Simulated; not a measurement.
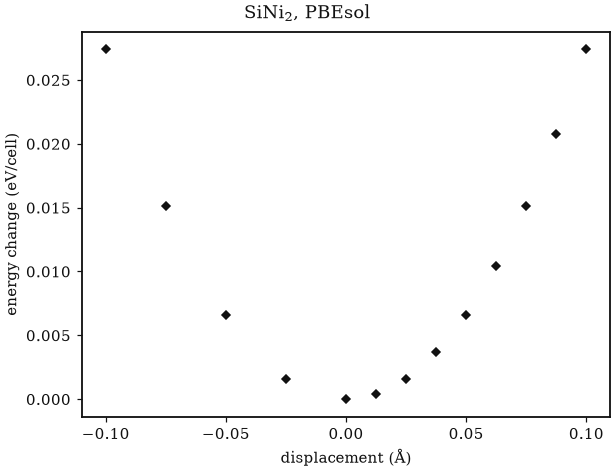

The plot gives the computed energy change against displacement for SiNi₂, space group P6_3/mmc (No. 194).

Starting cell:
```
CELL_PARAMETERS angstrom
3.86846 0.00000 0.00000
-1.93423 3.35019 0.00000
0.00000 0.00000 4.91699
ATOMIC_POSITIONS crystal
Si 0.33333 0.66667 0.75000
Si 0.66667 0.33333 0.25000
Ni 0.00000 0.00000 0.00000
Ni 0.00000 0.00000 0.50000
Ni 0.33333 0.66667 0.25000
Ni 0.66667 0.33333 0.75000
```

Method: all atoms of one element of a crystal moved along a line, all else fixed, by plane-wave density functional theory with PAW datasets, free energies less that of the undisturbed cell, pressure positive in compression; scalar-relativistic. Level: PBEsol, no spin polarisation.

- wave cutoff: 420 eV
- k mesh: 12×12×10
- occupations: Gaussian
- smearing width: 0.15 eV
- k shift: (0, 0, 0) (mesh steps)
- start: relaxed
- moved element: Ni
- direction: (0, 0, −1) (Cartesian unit vector)

The points at displacement −0.075, −0.025, 0.05 and 0.1 follow from computed ones by symmetry.

From this curve and the settings, what does the calculation give for the force along the direction (sum over moved atoms) and pressure at the same points?

The force along the direction (sum over moved atoms) falls from 0.57 eV/Å at displacement −0.1000 Å to −0.57 eV/Å at 0.1000 Å, and changes sign near 0.000 Å. The pressure goes from 0.497 GPa at displacement −0.1000 Å to 0.497 GPa at 0.1000 Å, not monotonically, with a low of 0.024 GPa at 0.0000 Å.

```tsv
displacement (Å)	force along the direction (sum over moved atoms) (eV/Å)	pressure (GPa)
-0.1000	0.57	0.497
-0.0750	0.41	0.289
-0.0500	0.27	0.141
-0.0250	0.13	0.053
0.0000	0.00	0.024
0.0125	-0.07	0.031
0.0250	-0.13	0.053
0.0375	-0.20	0.090
0.0500	-0.27	0.141
0.0625	-0.34	0.208
0.0750	-0.41	0.289
0.0875	-0.49	0.385
0.1000	-0.57	0.497
```

Caveats: no spin polarisation, a magnetic state may lie lower.

Timing: 9 of the runs behind this (PBEsol single point; inputs of 6 atoms) took 23 to 40 s of wall time each (median 26 s), on one thread of Arm Neoverse V2. Launch command: `dft run input.yaml --threads 1 --pin off --max-ram 2560MiB --backend cpu --events-out ev --progress --plain --runs-dir out`. The hosts were shared with other jobs. The program was a development build.
